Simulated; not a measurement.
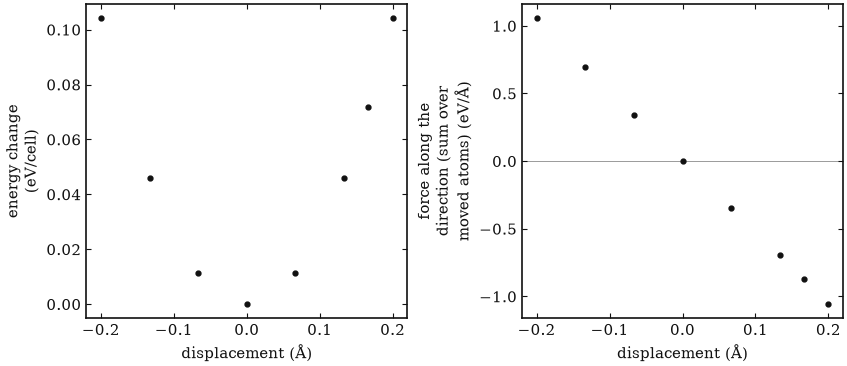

The picture above shows the energy change and force along the direction (sum over moved atoms) against displacement for SrTiO₃, space group I4/mcm (No. 140).

Starting cell:
```xyz
10
Lattice="-2.7435 2.7435 3.9043 2.7435 -2.7435 3.9043 2.7435 2.7435 -3.9043" Properties=species:S:1:pos:R:3 pbc="T T T"
Sr    0.0000    2.7435    1.9522
Sr    2.7435    0.0000    1.9522
Ti    0.0000    0.0000    0.0000
Ti    0.0000    0.0000    3.9043
O     0.0000    0.0000    1.9522
O     0.0000    0.0000    5.8565
O     1.2365    3.9801    0.0000
O     1.5070    1.2365    0.0000
O     1.5070   -1.2365    3.9043
O     1.2365    1.5070    3.9043
```

Method: one atom of a crystal moved along a line, all else fixed, by plane-wave density functional theory with PAW datasets, free energies less that of the undisturbed cell; scalar-relativistic. Level: PBEsol, no spin polarisation.

```tsv
setting	value
wave cutoff	420 eV
k mesh	8×8×8
occupations	Gaussian
smearing width	0.05 eV
k shift	(0, 0, 0) (mesh steps)
start	relaxed
moved atom	7
direction	(0, 0, 1) (Cartesian unit vector)
```

The points at displacement −0.1333, 0.0667 and 0.2 follow from computed ones by symmetry.

> Is the given structure stable along this path?

Yes: the energy rises on both sides of the starting structure, which is therefore a minimum along this path.

> Read off the course of the force along the direction (sum over moved atoms).

It falls from 1.06 eV/Å at displacement −0.2000 Å to −1.06 eV/Å at 0.2000 Å, and changes sign near 0.000 Å.

> What does the calculation give for the harmonic force constant k (E = k x²/2 near the start)?

5.13 eV/Å².

Run times: 5 of the runs behind this (PBEsol single point; inputs of 10 atoms) needed 31 s to 2 min of wall time each (median 80 s), on 2 threads of Intel Xeon at 2.5 GHz (Skylake/Cascade Lake). Launch command: `dft run input.yaml --threads 2 --pin off --max-ram 5120MiB --backend cpu --events-out ev --progress --plain --runs-dir out`. The hosts were shared, and the program was a development build.
